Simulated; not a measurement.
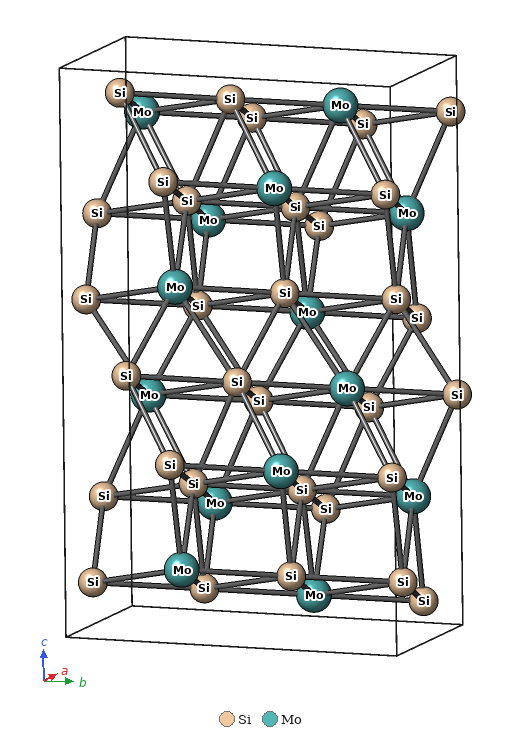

View from a general direction, drawn as a ball-and-stick model. The outline marks the conventional unit cell.

Caption:

The stoichiometry is Si2Mo. The structure has C2 (No. 5) symmetry and a base-centred monoclinic lattice. With Z = 12, the cell contains 24 Si, 12 Mo. Neighbours within bonding distance: Si 10 and Mo 10. Some metal-metal contacts may not be counted.

Starting structure: a structure listed in the Materials Project. The cell was then strained or its atoms displaced on purpose. It was run through an electronic-structure code as a DFT input.

At this level of theory the run's own cell isn't at rest (forces up to 2.2 eV/Å), so its distances can differ from those at equilibrium, the more so the softer the solid.

Cost: the PBEsol single point behind this (18 atoms in its input) took 77 s (wall time) on 2 threads of Arm Neoverse V1, with a peak memory of 1.4 GiB. The host was shared, and the program was a development build.
